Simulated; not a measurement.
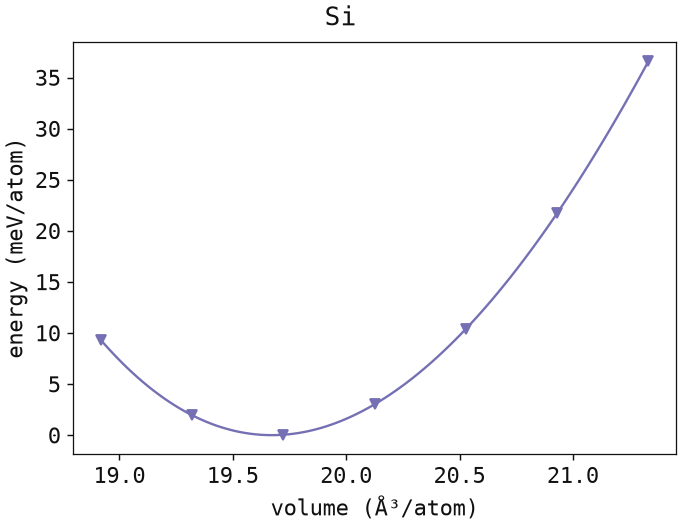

The plot gives the computed energy against volume for Si, space group P6_3/mmc (No. 194).

Structure:
```cif
data_structure
_symmetry_space_group_name_H-M 'P 1'
_symmetry_Int_Tables_number 1
_cell_length_a 3.8313
_cell_length_b 3.8313
_cell_length_c 6.3326
_cell_angle_alpha 90.000
_cell_angle_beta 90.000
_cell_angle_gamma 120.000
_cell_volume 80.50
loop_
_atom_site_label
_atom_site_type_symbol
_atom_site_fract_x
_atom_site_fract_y
_atom_site_fract_z
_atom_site_occupancy
Si1 Si 0.66667 0.33333 0.93699 1
Si2 Si 0.33333 0.66667 0.43699 1
Si3 Si 0.66667 0.33333 0.56301 1
Si4 Si 0.33333 0.66667 0.06301 1
```

Computed with an electronic-structure code: all-electron LAPW DFT, no spin polarisation; energies at scaled volumes of the given cell, shape and fractions fixed, counted from the fit's minimum, third-order Birch-Murnaghan fit. Level: LDA.

```json
{"setting": "k mesh", "value": "8×8×4"}
{"setting": "occupations", "value": "Fermi–Dirac"}
{"setting": "smearing width", "value": "0.05 eV"}
{"setting": "potentials", "value": "all electron LAPW, scalar relativistic"}
{"setting": "program settings", "value": "basis error eV/atom 0.002"}
```

From this curve and the settings, what does the calculation give for the pressure at the same points?

The pressure falls from 4.11 GPa at volume 18.92 Å³/atom to −6.55 GPa at 21.33 Å³/atom, and changes sign near 19.68 Å³/atom.

```
volume (Å³/atom)  pressure (GPa)
           18.92            4.11
           19.32            1.82
           19.72           -0.23
           20.13           -2.08
           20.53           -3.74
           20.93           -5.22
           21.33           -6.55
```

Note: shape and atomic fractions are frozen while scaling, which makes layered, chain and framework solids too stiff.

Timing: a run of the LDA equation of state behind this (4 atoms in its input) needed 11 s of wall time on 2 threads of AMD EPYC 9R45 (Zen 5). The host was shared with other jobs. The program was a development build.
